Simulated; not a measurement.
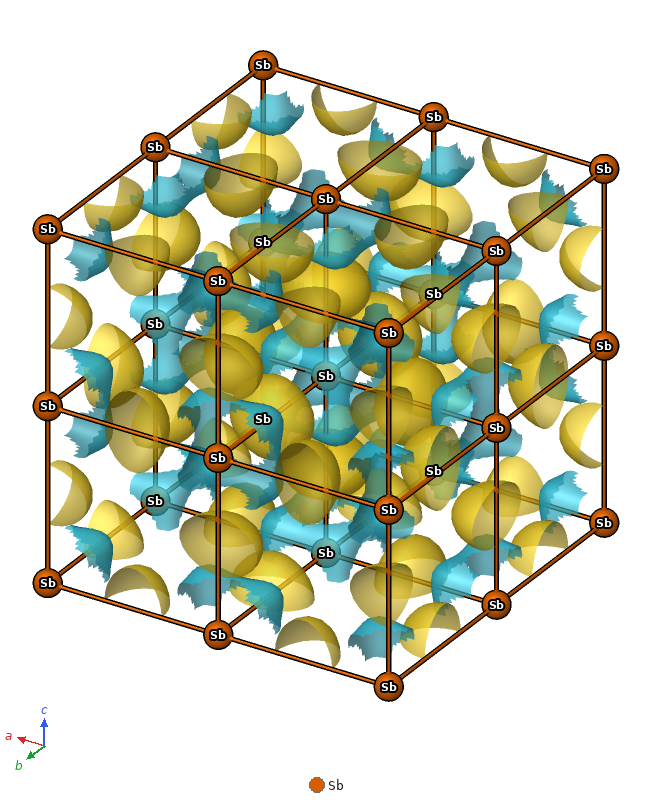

Figure. Sb. Density of the crystal less the sum of free-atom densities: yellow surfaces at +0.015 and cyan ones at −0.015 e/Å³, in the conventional cell, repeated, seen at an oblique angle (the regions close to the nuclei are left out). Cores are masked to 0.9 Å (Sb).

Space group Pm-3m; the calculation finds a residual pressure of about −3 GPa at this fixed cell.

Computed with DFT PBE, scalar-relativistic, plane waves, PAW.

The plotted fields are those of the smooth pseudo-waves, so they aren't physical inside the PAW spheres.

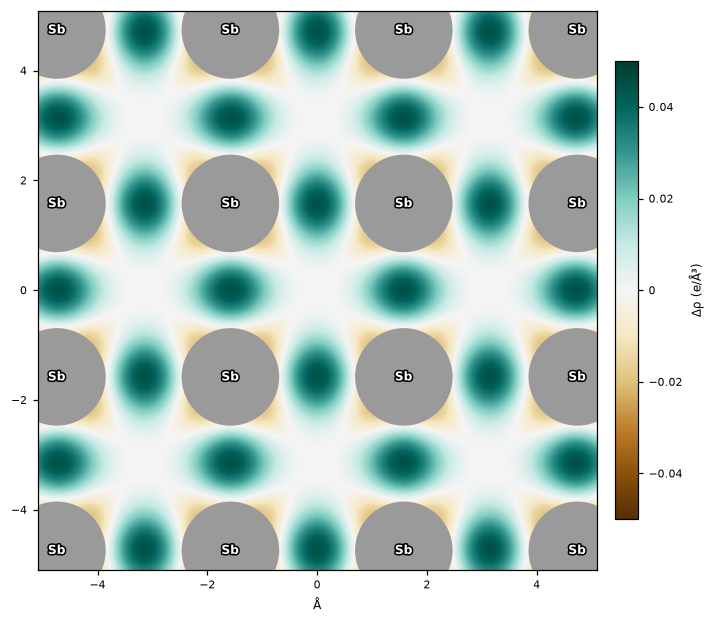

Second picture: a map on the (010) plane of the conventional cell, with grey discs over the atomic cores.

> Describe the bonding charge.

Sb–Sb (3.16 Å): Δρ is +0.05 e/Å³ at the midpoint.
Over the whole cell, outside the masked cores, the largest gain, 0.05 e/Å³, lies 1.6 Å from an antimony nucleus, and the largest loss lies at the edge of the masked core of Sb.
The rearranged charge, half the integral of |Δρ|, is about 0.13 e an atom.

> Metal or insulator at this level?

It is metallic at this level of theory.

Run time: the run behind this took 1.9 s of wall time on 2 threads of Intel Xeon Platinum 8488C (Sapphire Rapids), with a peak memory of 0.36 GiB. Launch command: `dft run input.yaml --threads 2 --pin off --max-ram 5120MiB --backend cpu --events-out ev --progress --plain --runs-dir out`. The host was shared, and the program was a development build.
